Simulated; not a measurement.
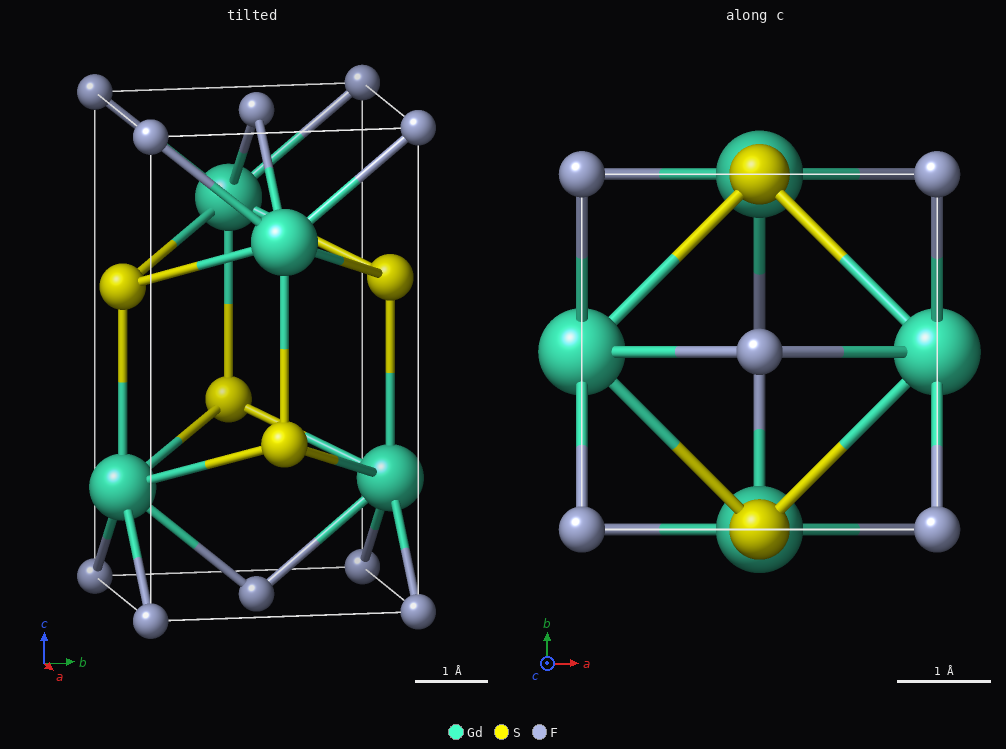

Ball-and-stick drawing of the structure, looking slightly off an axis and along the c axis. One unit cell is framed, with atoms on its boundary repeated. Cell: a = 3.85 Å, b = 3.85 Å, c = 6.92 Å, α = 90.00°, β = 90.00°, γ = 90.00°.

The initial geometry was a structure as deposited in the Crystallography Open Database. The cell was then strained or its atoms displaced on purpose. It was run through an electronic-structure code as a DFT input.

### Give a description of the structure.

The material is GdSF. Strictly the space group is P4mm (No. 99, within 0.01 Å). It is a distorted form of a primitive tetragonal structure, space group P4/nmm (No. 129) within 0.25 Å: PbFCl type. The cell holds 6 atoms (2 Gd, 2 S, 2 F), Z = 2. About every Gd there are five S and four F (about 2.9 Å to S, 2.5 Å to F). S bonds to five Gd at about 2.9 Å. Each F atom is coordinated by four Gd in a distorted tetrahedral arrangement at about 2.5 Å. The bonds build a three-dimensional framework.

Results below were computed with an electronic-structure code, DFT PBE, scalar-relativistic, plane waves, PAW; the settings were wavefunction cutoff 420 eV, an 8×8×4 mesh of k-points, Gaussian smearing of 0.05 eV, collinear spins.

### Which atoms carry magnetic moments in this run, and how do they order?

The state reached is ferromagnetic. Sizes: Gd 6.9 μB; net moment 14.0 μB in the run's cell of 6 atoms.

### Metal or not?

A semiconductor at this level, with a gap of 1.10 eV on the k-mesh.

### Does the calculation find this structure at rest?

No. The largest force is 0.18 eV/Å, on Gd. The pressure is 0.0 GPa, close to zero.

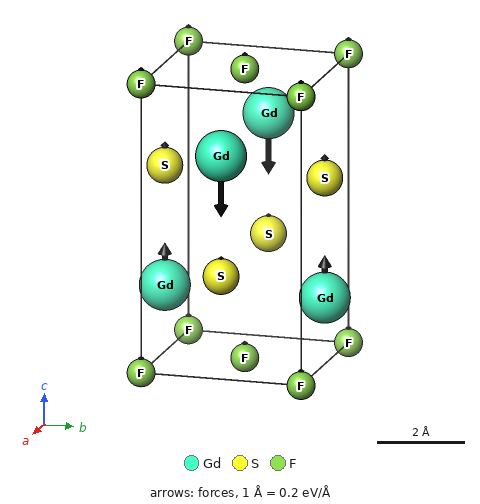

The forces as arrows. The run's cell of 6 atoms is drawn.

Cost: the PBE single point behind this (6 atoms in its input) needed 13 s of wall time on 4 threads of Arm Neoverse V2, with a peak memory of 0.6 GiB. Launch command: `dft run input.yaml --threads 4 --pin off --max-ram 8192MiB --backend cpu --events-out ev --progress --plain --runs-dir out`. The host was shared, and the program was a development build.
